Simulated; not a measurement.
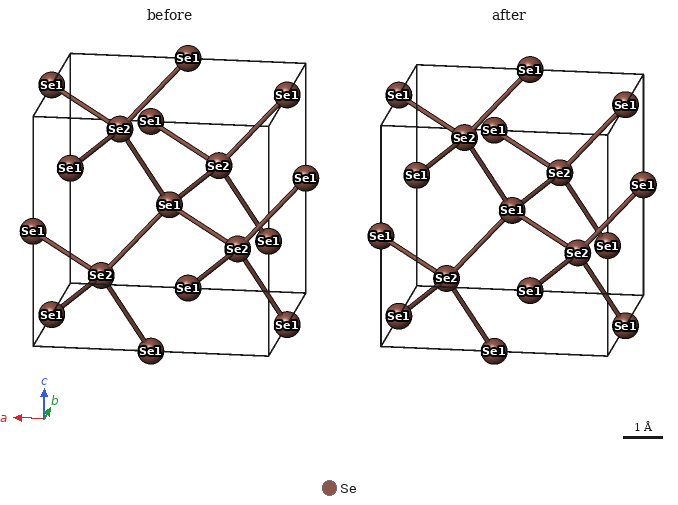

Left: a symmetric starting cell of Se. Right: the same structure after one change, at the same scale. Style: ball-and-stick. Shown: the conventional cell (4 times the calculation's cell), from a free direction. Lengths and directions refer to the drawn axes.

The calculation used DFT r2SCAN, scalar-relativistic, plane waves, PAW. Settings: plane-wave cutoff 500 eV; k-point mesh 12 × 12 × 12; occupations gaussian; smearing width 0.1 eV; no spin polarisation.

**Which change leads from the left to the right?**

All lengths are scaled by −3.7 % (volume −10.8 %), the atoms keeping their fractional coordinates. No relaxation follows. The starting cell wasn't computed here and needn't be at equilibrium, so the pressure needn't be due to the change alone.

**And its effect?**

The pressure is 7.3 GPa (not all of it need come from the change, since the unchanged cell can be under pressure at this level too). All forces vanish by symmetry. Among the bonded contacts that change: Se–Se 2.707 → 2.605 Å. The space group stays Fd-3m (No. 227).

Run time: the r2SCAN single point behind this (2 atoms in its input) took 10 s (wall time) on one thread (processor not recorded). The command was `dft run input.yaml --threads 1 --pin off --max-ram 1331MiB --backend cpu --events-out ev --progress --plain --runs-dir out`. The program was a development build.
